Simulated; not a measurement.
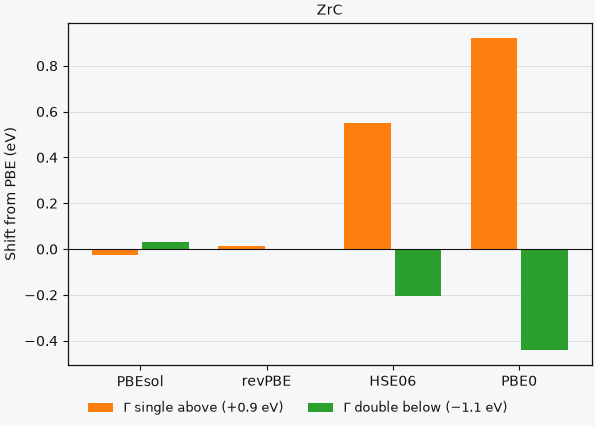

Levels near the Fermi level of NiAs-type ZrC, space group P6_3/mmc, 4 atoms in the cell (a = 3.391 Å, c = 5.290 Å (hexagonal axes)), a metal, by five methods on one cell, as shifts from PBE. Each level is counted from the Fermi level of its run and named by k point, degeneracy (spin aside) and side; the legend gives its PBE energy.

Which method departs most from PBE, and how?

Answer. PBE0: it moves Γ single above by +0.92 eV and Γ double below by −0.44 eV. Exact exchange pushes filled levels down from the Fermi level and so widens the occupied bands.

```csv
method,Γ single above (eV),Γ double below (eV)
PBE,0.95,−1.11
PBEsol,0.92,−1.08
revPBE,0.96,−1.12
HSE06,1.50,−1.32
PBE0,1.87,−1.55
```

Settings. PBE: built-in PAW, 9×9×5 k mesh, 420 eV cutoff, Fermi-Dirac smearing of 0.05 eV. PBEsol: built-in PAW, 9×9×5 k mesh, 420 eV cutoff, Fermi-Dirac smearing of 0.05 eV. revPBE: built-in PAW, 7×7×4 k mesh, 420 eV cutoff, Fermi-Dirac smearing of 0.05 eV. HSE06: built-in PAW, 6×6×4 k mesh, 420 eV cutoff, Fermi-Dirac smearing of 0.05 eV. PBE0: built-in PAW, 6×6×4 k mesh, 420 eV cutoff, Fermi-Dirac smearing of 0.05 eV. No run carries moments or holds spin-orbit coupling.

The usual form of ZrC is rocksalt. PBEsol, revPBE, HSE06 and PBE0: the PAW data sets were made with another functional. HSE06 and PBE0: the k mesh is thin for exact exchange. revPBE: the k mesh is thin for a metal, so its Fermi level is uncertain. PBE0: unscreened exact exchange wrongly thins out the states at the Fermi level of a metal. The meshes or smearings differ, which moves the Fermi levels.

Wall time of the runs with 4 atoms in the input: PBE single point, 0.61 s on 2 threads; PBEsol single point, 1.9 s on one thread; revPBE band structure, 3.3 s on 2 threads; PBE0 single point, 17 s on one NVIDIA H100 GPU, with 2 threads; HSE06 band structure, 54 s on one NVIDIA H100 GPU, with 2 threads. They ran on 1 to 2 threads of various AMD EPYC and Intel Xeon processors, plus one NVIDIA H100 GPU for 2 of the runs. This isn't a like-for-like benchmark. The hosts were shared, and the program was a development build.
